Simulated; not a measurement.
InGaP$_{2}$

Input file:

```
crystal:
  lattice:
    - [2.0215192469, 1.1603667755, 6.6343427726]
    - [-2.0332242833, 1.1806404931, 6.6343427726]
    - [0.0117050363, -2.3410072687, 6.6343427726]
  atoms:
    - { symbol: In, position: [0.499753, 0.499753, 0.499753] }
    - { symbol: Ga, position: [0.999781, 0.999781, 0.999781] }
    - { symbol: P, position: [0.370042, 0.370042, 0.370042] }
    - { symbol: P, position: [0.880425, 0.880425, 0.880425] }
hamiltonian:
  xc: pbesol
  pseudopotentials: { kind: paw }
kpoints:
  mp_grid: { grid: [7, 7, 7] }
scf:
  occupations: { method: fermi_dirac, width: 0.05 }
output:
  forces: true
  stress: true
  eigenvalues: true
  write_density: true
  write_potential: true
  elf: true
  volumetric_format: npy
```

Run with:

```sh
dft run input.yaml --threads 2 --pin off --max-ram 5632MiB --backend cpu --events-out ev --progress --plain --runs-dir out
```

Below, planes, directions and counts refer to the standardised cell (a = 6.99 Å, b = 4.07 Å, c = 7.03 Å, α = 89.91°, β = 109.36°, γ = 90.29°).

Space group P1; a cell that goes back to a database of computed crystals (as listed there, or changed since), not necessarily the ambient phase; computed pressure about −3 GPa in this cell.

All numbers below come from Kohn-Sham DFT of a periodic cell, PBEsol, built-in PAW.

What will maps of the valence pseudo-density and electron localisation function show?

In–P (2.52 Å): ρ at the midpoint is about 0.47 e/Å³; the ELF peaks at about 0.90 in the valence shell of P, 0.9 Å from its nucleus, and is about 0.55 at the midpoint.
Ga–P (2.45 Å): the density is about 0.47 e/Å³ at the midpoint; the ELF peaks at about 0.90 in the valence shell of P, 0.9 Å from its nucleus, and is about 0.75 at the midpoint.

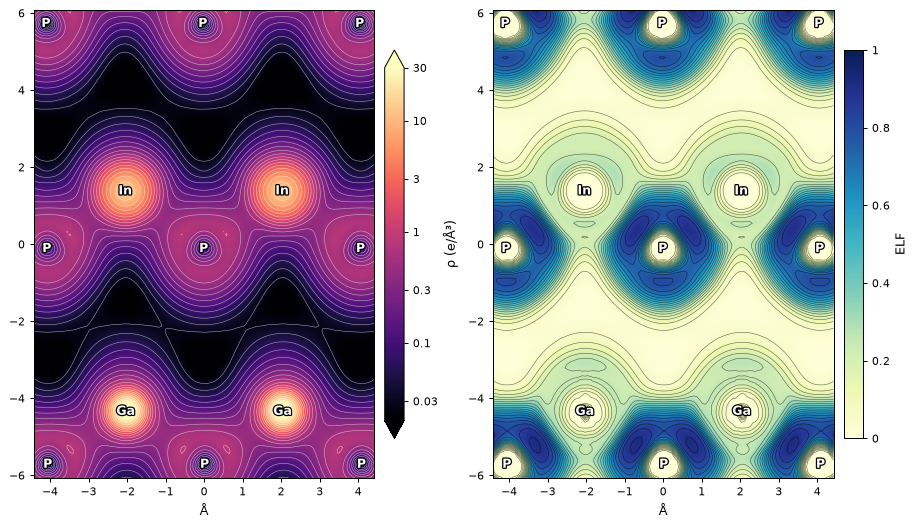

Computed valence pseudo-density and electron localisation function on the (101) plane of the standardised cell, in this order. 

The density is the valence pseudo-density of a PAW calculation; it isn't the true density close to the nuclei.

Cost: the PBEsol single point behind this (4 atoms in its input) took 12 s of wall time on 2 threads of Intel Xeon 6975P-C (Granite Rapids), with a peak memory of 0.62 GiB. The host was shared, so the time is rough. The program was a development build.
